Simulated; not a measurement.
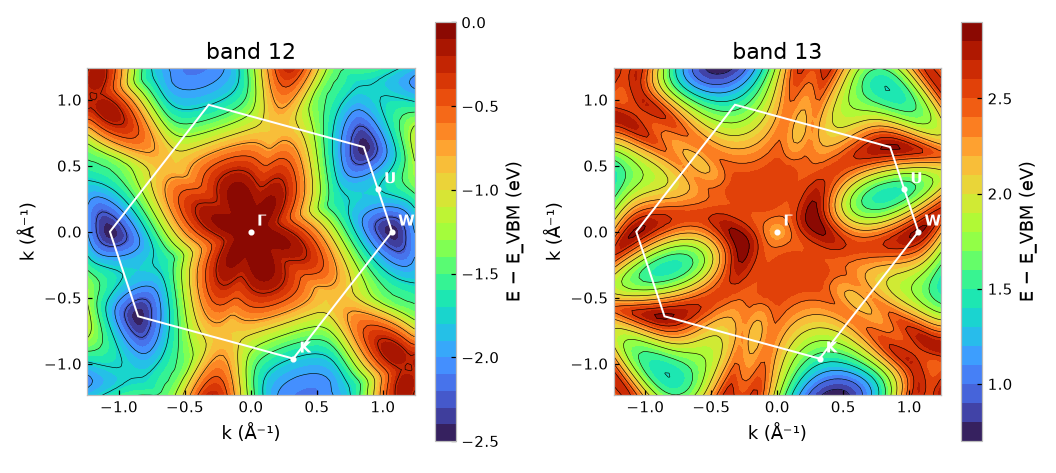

Two bands of Li₃Sb in space group Fm-3m over the plane through Γ, W and U: the highest mostly filled and the lowest mostly empty one.

All numbers here come from DFT PBE, scalar-relativistic, plane waves, PAW; levels and slopes on a dense k mesh at the converged density. No spin polarisation. Mesh 32×32×32, interpolated with the band slopes. Unrelaxed database geometry.

Question: Give both levels and their distance at the named points.

Answer:
```tsv
point	lower band (eV)	upper band (eV)	distance (eV)
Γ	−0.01	2.22	2.22
W	−2.47	2.85	5.32
K	−1.76	1.50	3.26
U	−1.76	1.50	3.26
```

Question: Where are the band edges of the whole zone?

Answer: The valence band has twelve equivalent maxima on the K–Γ line, principal masses 0.13, 0.35 and 3.81 mₑ; the conduction band has three equivalent minima at X, principal masses 0.28, 0.28 and 0.78 mₑ. The gap is indirect, 0.70 eV at this level of theory, which underestimates gaps and can reorder valleys that lie close.

Spin-orbit coupling, left out here, can change the gap, its kind, the place of the band edges and the masses, since the compound holds Sb.

Run time: the run behind this (4 atoms in its input) needed 54 s on one thread of Arm Neoverse V1, with a peak memory of 0.75 GiB. Launch command: `dft run input.yaml --threads 1 --pin off --max-ram 3072MiB --backend cpu --events-out ev --progress --plain --runs-dir out`. The host was shared with other jobs. The program was a development build.
